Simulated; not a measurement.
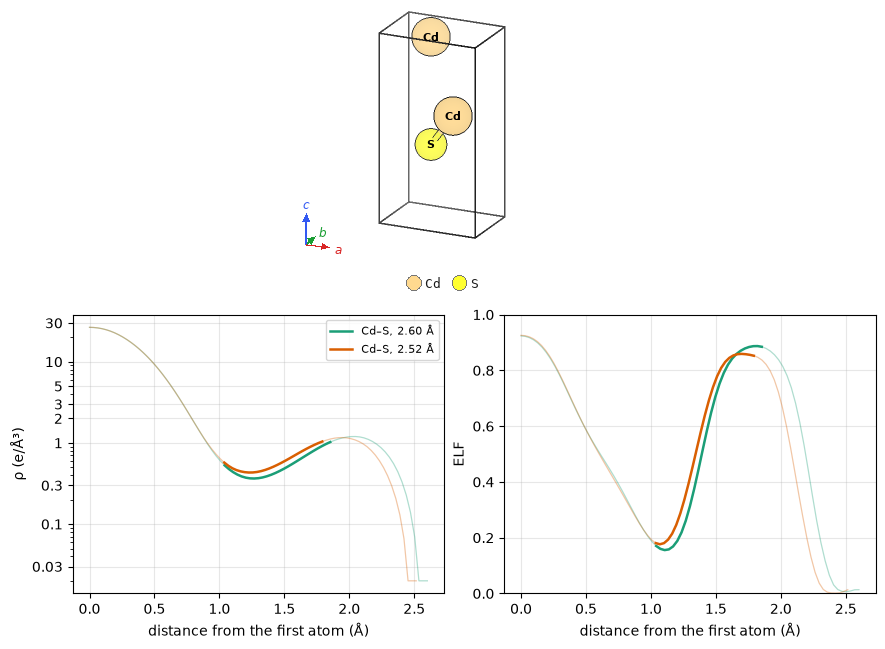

Cd2S. Valence pseudo-density and electron localisation function along straight lines between neighbouring atoms. Thin, pale parts lie inside the atomic spheres. The structure is drawn too.

Space group P3m1; a cell that goes back to a database of computed crystals (as listed there, or changed since), not necessarily the ambient phase; computed pressure about −5 GPa in this cell.

All numbers below come from DFT LDA, scalar-relativistic, plane waves, PAW.

Core electrons are frozen (PAW), and the valence fields are smoothed inside the atomic spheres.

Input file:

```
crystal:
  lattice:
    - [3.962670049, 0.0, 0.0]
    - [-1.9813350245, 3.4317729293, 0.0]
    - [0.0, 0.0, 5.809192]
  atoms:
    - { symbol: Cd, position: [0.6666666667, 0.3333333333, 0.578735] }
    - { symbol: Cd, position: [0.3333333333, 0.6666666667, 0.932717] }
    - { symbol: S, position: [0.3333333333, 0.6666666667, 0.365705] }
basis:
  ecutwfc: 420
kpoints:
  mp_grid: { grid: [12, 12, 6] }
hamiltonian:
  xc: lda
scf:
  occupations: { method: gaussian, width: 0.03 }
output:
  forces: true
  stress: true
  eigenvalues: true
  write_density: true
  write_potential: true
  elf: true
  volumetric_format: npy
```

Command:

```sh
dft run input.yaml --threads 1 --pin off --max-ram 1228MiB --backend cpu --events-out ev --progress --plain --runs-dir out
```

Below, planes, directions and counts refer to the conventional cell (a = 3.96 Å, b = 3.96 Å, c = 5.81 Å, α = 90.00°, β = 90.00°, γ = 120.00°).

Compare the contacts.

Answer. Cd–S (2.60 Å): ρ is about 0.37 e/Å³ halfway; the ELF peaks at about 0.90 in the valence shell of S, 0.8 Å from its nucleus, and drops to about 0.15 between the two atoms.
Cd–S (2.52 Å): ρ at the midpoint is about 0.43 e/Å³; the ELF peaks at about 0.85 in the valence shell of S, 0.8 Å from its nucleus, and is about 0.35 at the midpoint.

Run time: the LDA single point behind this (3 atoms in its input) took 10 s on one thread (processor not recorded). The program was a development build.
